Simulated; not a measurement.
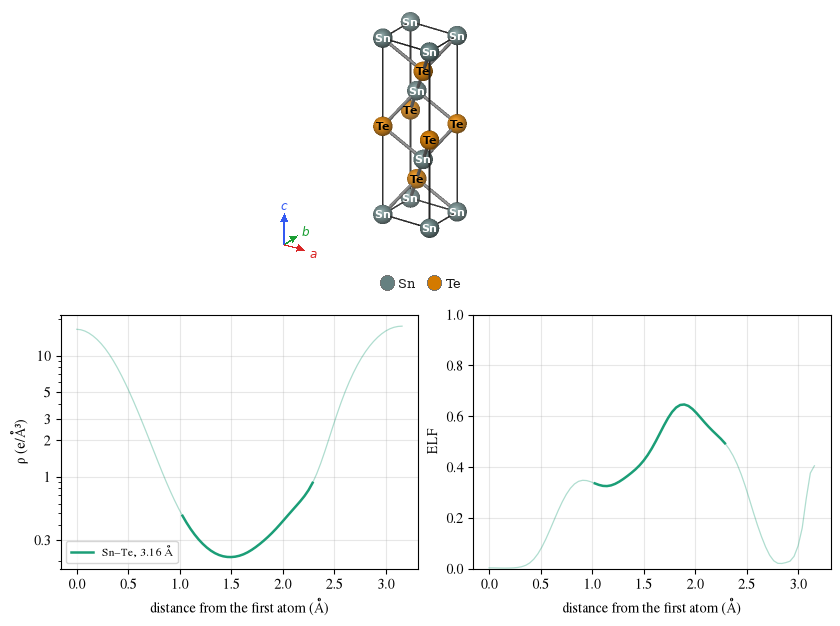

Figure. SnTe. Valence electron density and electron localisation function along straight lines between neighbouring atoms. Thin, pale parts lie inside the atomic spheres. The structure is drawn too.

Space group R-3m; changed on purpose from its base cell (equal xy, yz and zx shear strains of -1 %, PAW files); computed pressure about 2 GPa in this cell.

Computed with DFT, PBE, PAW with the program's default frozen-core files, scalar-relativistic.

In a PAW calculation such maps are meaningful between the atoms, not at the nuclei.

**What can be read from the curves?**

Sn–Te (3.16 Å): ρ at the midpoint is about 0.22 e/Å³; the ELF peaks at about 0.65 in the valence shell of Te, 1.3 Å from its nucleus, and drops to about 0.30 between the two atoms.

Time and hardware: the run behind this (2 atoms in its input) took 14 s on one thread of Arm Neoverse V1, with a peak memory of 0.48 GiB. The host was shared with other jobs. The program was a development build.
